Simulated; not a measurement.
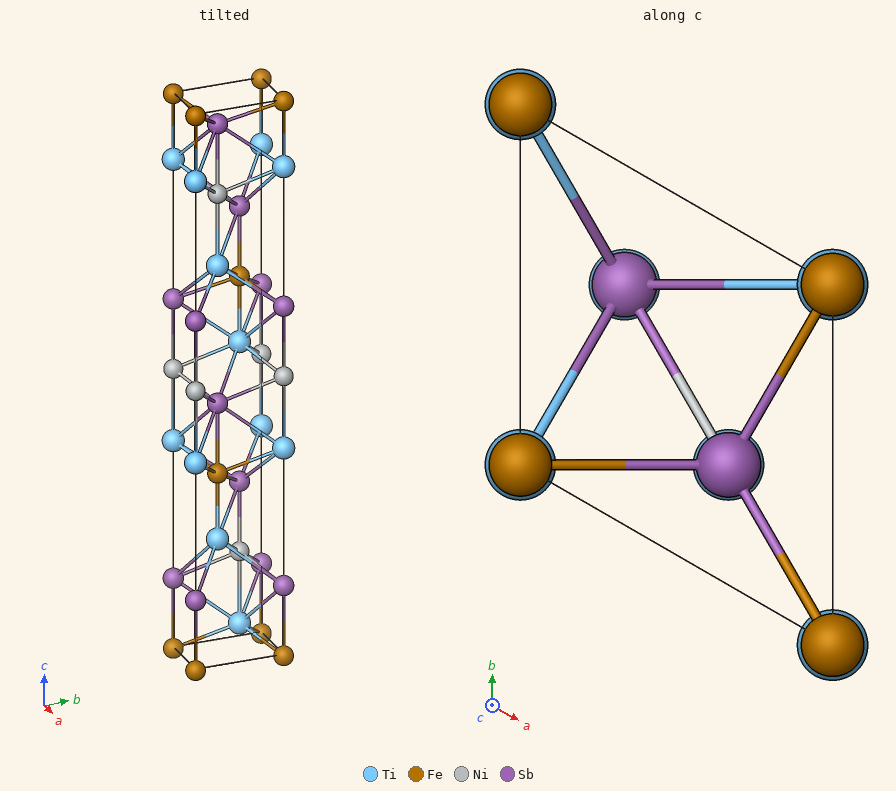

Drawn in the ball-and-stick manner and seen slightly off an axis and along the c axis. The conventional unit cell is drawn as a box.

Ti₂FeNiSb₂, space group R3m (No. 160), a = 4.176 Å, b = 4.176 Å, c = 20.228 Å, α = 90.00°, β = 90.00°, γ = 120.00°. Source of the structure: a structure listed in the Materials Project. Earlier steps of the study, as a rule a relaxation of our own, may have changed the cell and positions, so they can lie some per cent off the listed ones. A calculation with the program used it as input.

This one geometry was computed with an electronic-structure code (DFT, plane waves, PAW) at six levels of theory: r2SCAN, HSE06, PBE, PBE0, Hartree-Fock and LDA. It was relaxed beforehand with r2SCAN.

Q: Which level gives the highest pressure at this volume, and what does that say about its equilibrium volume?

A: Highest: Hartree-Fock (15.9 GPa), which points to the largest equilibrium volume. Lowest, with the smallest volume: LDA (-6.7 GPa). Levels within 0.5 GPa of each other can't be told apart.

Q: How does the band gap change with the level of theory?

A: LDA: a gap of 0.95 eV, indirect; PBE: a gap of 1.01 eV, indirect; r2SCAN: a gap of 1.09 eV, indirect; HSE06: a gap of 1.51 eV, indirect; PBE0: a gap of 2.17 eV, indirect; Hartree-Fock: a gap of 4.08 eV, indirect.

Q: Collect the results in a table.

A:
| level | cutoff (eV) | k-mesh of the run's cell | gap (eV) | pressure (GPa) |
| --- | --- | --- | --- | --- |
| r2SCAN | 500 | 8×8×8 | 1.09 | 0.0 |
| HSE06 | 420 | 4×4×4 | 1.51 | -2.7 |
| PBE | 420 | 8×8×8 | 1.01 | 2.9 |
| PBE0 | 420 | 4×4×4 | 2.17 | -2.9 |
| Hartree-Fock | 420 | 4×4×4 | 4.08 | 15.9 |
| LDA | 420 | 8×8×8 | 0.95 | -6.7 |

Gaps are taken on the k-mesh or band path of each run.

Timing: 6 timed runs behind this (inputs of 6 atoms) took 16 s to 3.8 min of wall time each (median 1.7 min), on 4 threads of Arm Neoverse V1. For example: LDA single point, 16 s; PBE band structure, 18 s; r2SCAN single point, 41 s; PBE0 single point, 2.7 min; HSE06 single point, 2.8 min. Launch command: `dft run input.yaml --threads 4 --pin off --max-ram 5529MiB --backend cpu --events-out ev --progress --plain --runs-dir out`. Each time covers all that its run computed. The hosts were shared, and the program was a development build.
